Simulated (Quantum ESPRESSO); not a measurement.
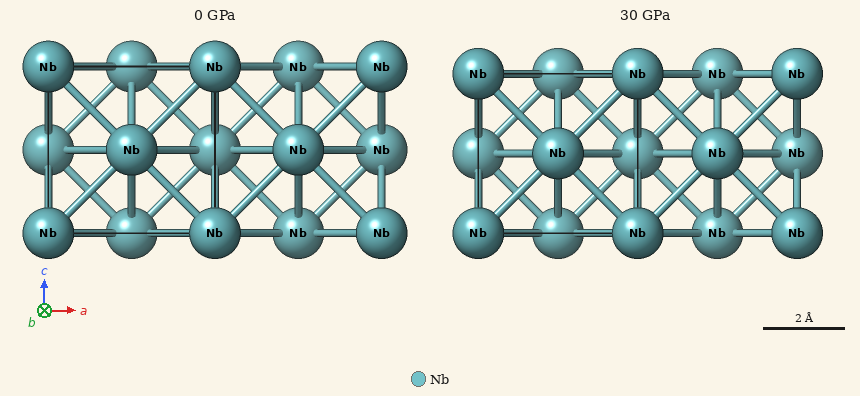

Solid Nb (set up in Fm-3m), relaxed (cell and atoms) at several target pressures. The picture shows the first and the last member. Style: ball-and-stick. Shown: the conventional cell (4 times the calculation's cell), repeated 2 × 1 × 1 with one cell outlined, along the b axis. Lengths and directions refer to the drawn axes.

Computed with Quantum ESPRESSO 7.5: PBEsol, GBRV 1.5 PBEsol. Set-up: plane-wave cutoff 707.5 eV; k-point mesh 11 × 11 × 11; occupations fermi-dirac; smearing width 0.05 eV; no spin polarisation.

```csv
pressure (GPa),volume (Å³/atom),a (Å)
0,18.050,4.164
2,?,?
5,17.574,4.127
10,17.148,4.093
20,16.410,4.034
30,15.793,3.983
```

**One row is withheld. What does the calculation give there?**

Murnaghan's form V = V₀(1 + B′P/B₀)^(−1/B′), with V₀ = 18.050 Å³ from the row at zero pressure, fits the other rows with B₀ = 179 GPa and B′ = 3.27 (largest miss 0.001 Å³). At 2 GPa it gives 18.050 × (1 + 3.27 × 2/179)^(−1/3.27) = 17.853 Å³ per atom. The calculation gives 17.853 Å³/atom (a = 4.149 Å). The estimate is right to the digits shown. From the first member to the last: Nb–Nb 2.944 → 2.816 Å.

The whole series:

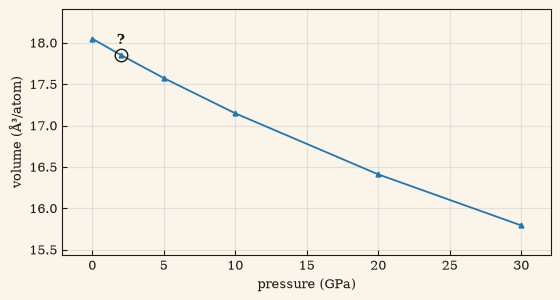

Whether another phase lies lower wasn't checked.

Time and hardware: 6 timed runs behind this (PBEsol cell relaxation) took 27 to 33 s of wall time each (median 28 s), on 2 MPI ranks of Arm Neoverse N1. Launch command: `OMP_NUM_THREADS=1 mpirun -n 2 pw.x -nk 2 -in pw.in > pw.out`. The hosts were shared with other jobs, which can slow a run.
